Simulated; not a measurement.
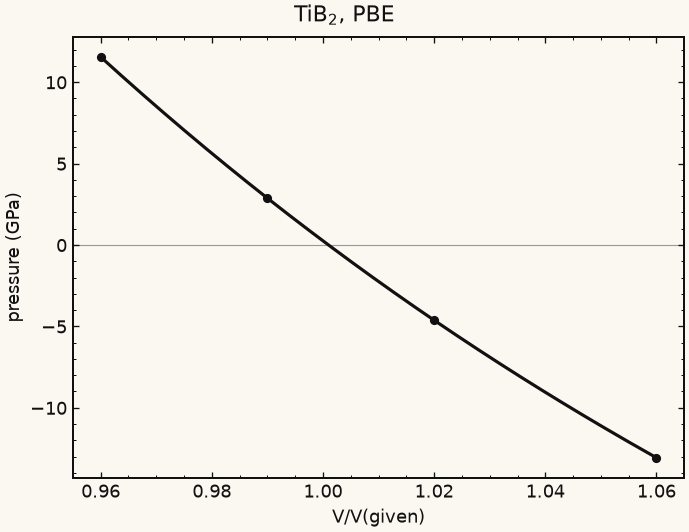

The picture above shows the pressure against V/V(given) for TiB₂, space group P6/mmm (No. 191).

The given structure:
```yaml
crystal:
  lattice:
    - [3.02920, 0.00000, 0.00000]
    - [-1.51460, 2.62340, 0.00000]
    - [0.00000, 0.00000, 3.22840]
  atoms:
    - { symbol: Ti, position: [0.00000, 0.00000, 0.00000] }
    - { symbol: B, position: [0.33333, 0.66667, 0.50000] }
    - { symbol: B, position: [0.66667, 0.33333, 0.50000] }
```

Computed with an electronic-structure code: periodic Kohn-Sham DFT of a crystal at fixed atoms, scaled to the stated factor times the given cell; pressure positive in compression. Level: PBE.

- method: frozen-core PAW
- relativity: scalar
- k mesh: 15×15×13
- occupations: Fermi–Dirac
- smearing width: 0.08 eV
- wave cutoff: 420 eV
- PAW set: soft_2

V(given) is 8.55 Å³/atom.

From this curve and the settings, what does the calculation give for the largest field gradient Vzz at the same points?

The largest field gradient Vzz falls from 2.075 1e21 V/m² at V/V(given) 0.96 to 1.953 1e21 V/m² at 1.06.

| V/V(given) | largest field gradient Vzz (1e21 V/m²) |
| --- | --- |
| 0.96 | 2.075 |
| 0.99 | 2.036 |
| 1.02 | 1.996 |
| 1.06 | 1.953 |

Limits of the calculation: no gap: field gradients move with the k mesh; the atomic fractions, and in a volume scan the shape, are frozen while scaling, which makes layered, chain and framework solids too stiff.

Run times: 4 timed runs behind this (inputs of 3 atoms) took 1.9 to 2.4 s of wall time each, on one thread of AMD EPYC 9R45 (Zen 5). Launch command: `dft run input.yaml --threads 1 --pin off --max-ram 6144MiB --backend cpu --events-out ev --progress --plain --runs-dir out`. The hosts were shared, so the times are rough. The program was a development build.
